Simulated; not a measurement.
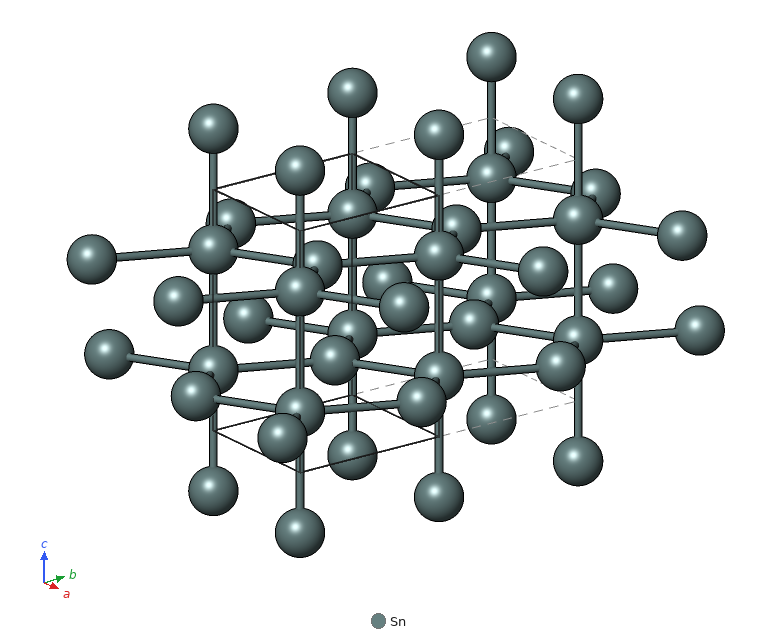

An orthographic ball-and-stick view of the structure, slightly off an axis. Shown are 1×2×1 repeats of the conventional unit cell, one of them outlined in solid lines. Bonds that leave the box are completed with the atoms at their other ends. Cell: a = 5.256 Å, b = 5.256 Å, c = 5.688 Å, α = 90.00°, β = 90.00°, γ = 120.00°.

The element is tin. The atoms follow space group P6_3/mmc (No. 194); the Bravais lattice is primitive hexagonal. The cell holds four atoms. Sn takes two kinds of site: 2b with five Sn in a distorted trigonal bipyramidal arrangement at about 2.8 to 3.0 Å; 2c with three Sn in a trigonal planar arrangement at about 3.0 Å. The bonds build a three-dimensional framework.

The initial geometry was a structure listed in the Materials Project, with elements exchanged, so it need not be a known form of the compound. The geometry comes from a coarse first relaxation with DFT PBE, scalar-relativistic, plane waves, PAW.

The PBE cell relaxation behind this (4 atoms in its input) took 2 min of wall time on one thread of Intel Xeon Platinum 8259CL (Skylake/Cascade Lake), with a peak memory of 0.48 GiB. The host was shared, and the program was a development build.
